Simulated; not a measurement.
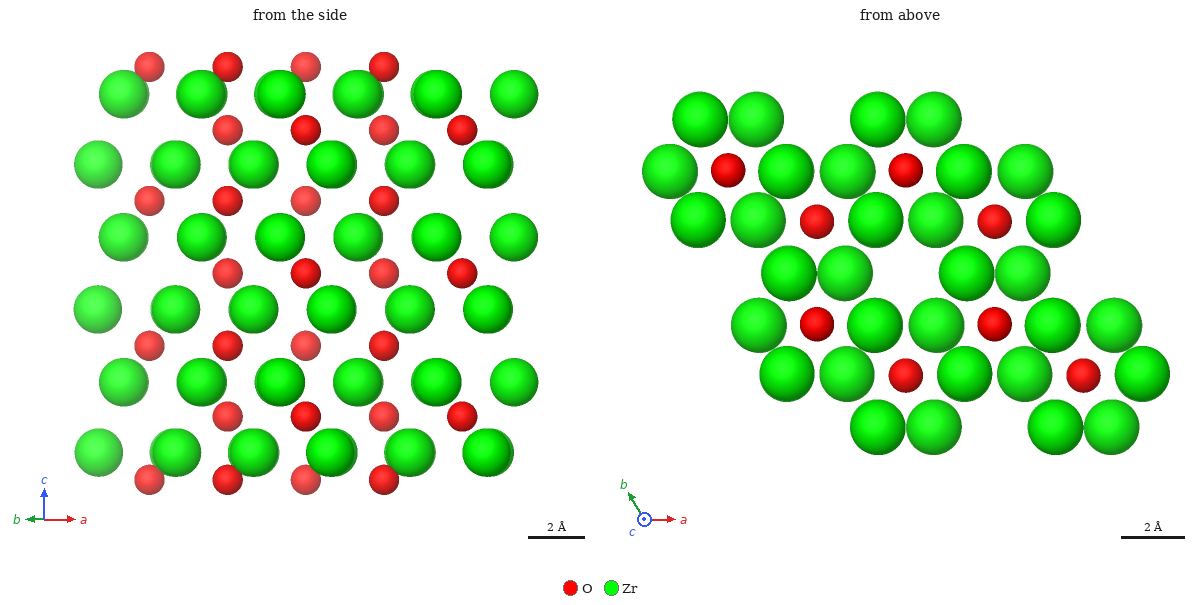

A spheres-only picture of a periodic slab, seen from the side and from above. The surface normal points up in side views; the vacuum is left out. 2×2 cells are drawn in the plane, with atoms at the edges repeated.

The cell holds 18 Zr, 7 O. The slab was cut from bulk Zr3O (P6_322).

What do the upper and lower surfaces expose?

Answer. The top face ends in O, the bottom face in O. The two faces are alike.

What height do the atoms span?

Answer. About 15 Å from the lowest to the highest atom.

Name the atomic layers in order from the top face down.

Answer. 13 planes: O / Zr / O / Zr / O / Zr / O / Zr / O / Zr / O / Zr / O.

Which crystal face is exposed?

Answer. (0 0 1).

The initial geometry was a structure based on an entry of the Crystallography Open Database, from which, or from its relaxed cell, a slab was cut. The atoms were relaxed in a fixed cell with the program, DFT PBE, scalar-relativistic, plane waves, PAW.

The PBE relaxation behind this (25 atoms in its input) took 2.8 min on 4 threads of Intel Xeon Platinum 8488C (Sapphire Rapids), with a peak memory of 2.9 GiB. The host was shared, so the time is rough. The program was a development build.
